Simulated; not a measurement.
The coordinates of a crystal:

```
K Ag Sb
1.0
     8.26163    0.00000    0.00000
     0.00000   10.40428    0.00000
     0.00000    0.00000    6.25851
K Ag Sb
8 4 4
Direct
  0.85390 0.82830 0.51000
  0.14610 0.17170 0.01000
  0.14610 0.82830 0.99000
  0.85390 0.17170 0.49000
  0.35390 0.32830 0.51000
  0.64610 0.67170 0.01000
  0.64610 0.32830 0.99000
  0.35390 0.67170 0.49000
  0.00000 0.50230 0.75000
  0.00000 0.49770 0.25000
  0.50000 0.00230 0.75000
  0.50000 0.99770 0.25000
  0.73700 0.50000 0.50000
  0.26300 0.50000 0.00000
  0.23700 0.00000 0.50000
  0.76300 0.00000 0.00000
```

### What does this file describe?

Formula: K2AgSb. It is base-centred orthorhombic, space group C222_1 (No. 20). Content of the cell: 8 K, 4 Ag, 4 Sb (Z = 4). About every Sb there are eight K and two Ag (3.55 to 3.73 Å to K, 2.68 Å to Ag). Some metal-metal contacts may not be counted. With all bonds counted the structure is a three-dimensional framework. Leaving out the bonds to K, what remains is AgSb chains along [001].

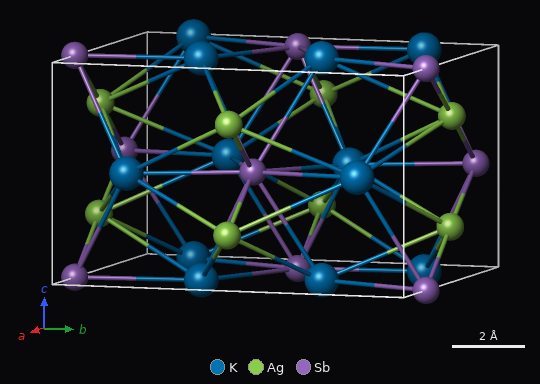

The crystal in a ball-and-stick representation, seen slightly off an axis. The lines enclose the conventional unit cell; boundary atoms appear with their images. Colours: potassium blue, silver green, antimony purple.

What is drawn is a structure as deposited in the Crystallography Open Database, scaled to 99.0 % of the listed volume; it hasn't been relaxed. A calculation with the program used it as input.

The run behind this (8 atoms in its input) took 4.3 min on one thread (processor not recorded). The program was a development build.
